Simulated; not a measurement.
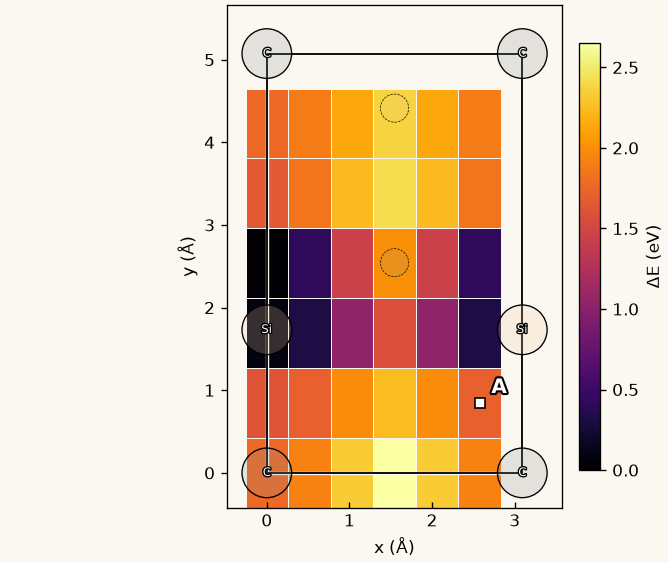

F on a SiC(100) slab cut from the P6_3mc phase, its upper half relaxed before the scan (8 atoms of substrate and one adsorbate in a 1 × 1 cell). F is moved over the surface cell; relaxed at each place: the height of the adsorbate's atoms; substrate rigid; the origin of the map has the adsorbate above C8. Places are given modulo a cell vector. The map is drawn in real space over the plane of the surface. The scan uses a 6 × 6 grid; 24 points were computed and 12 follow by symmetry. All energies are given in eV relative to the lowest grid point. Energies and slopes of some neighbouring points disagree (a jump in structure or state, or too coarse a mesh). The magnetic moment jumps between some neighbouring points. With one adsorbate in each 1 × 1 cell, its nearest image is 3.1 Å away, so neighbouring adsorbates interact. Level of theory: DFT PBE, scalar-relativistic, plane waves, PAW. Settings: cutoff 420 eV, k-mesh 9×5×1, gaussian smearing 0.05 eV, spin-polarised.

The picture shows one coloured cell a grid point, labelled circles for the atoms of the top layer and small ones for the second layer, the outline of one cell of the plane, the point A.

**Is A at rest? If not, where is it pushed?**

A, at (5/6, 1/6) of the cell vectors, is not a stationary point. The computed force is 1.6 eV/Å in the plane, pointing up in the picture (components 0.4 and 1.6 eV/Å).

PAW datasets: the set soft_1.

The run behind this (9 atoms in its input) needed 32 min of wall time on 2 threads of Intel Xeon 6975P-C (Granite Rapids). Command: `dft run input.yaml --threads 2 --pin off --max-ram 6144MiB --backend cpu --events-out ev --progress --plain --runs-dir out`. The host was shared with other jobs. The program was a development build.
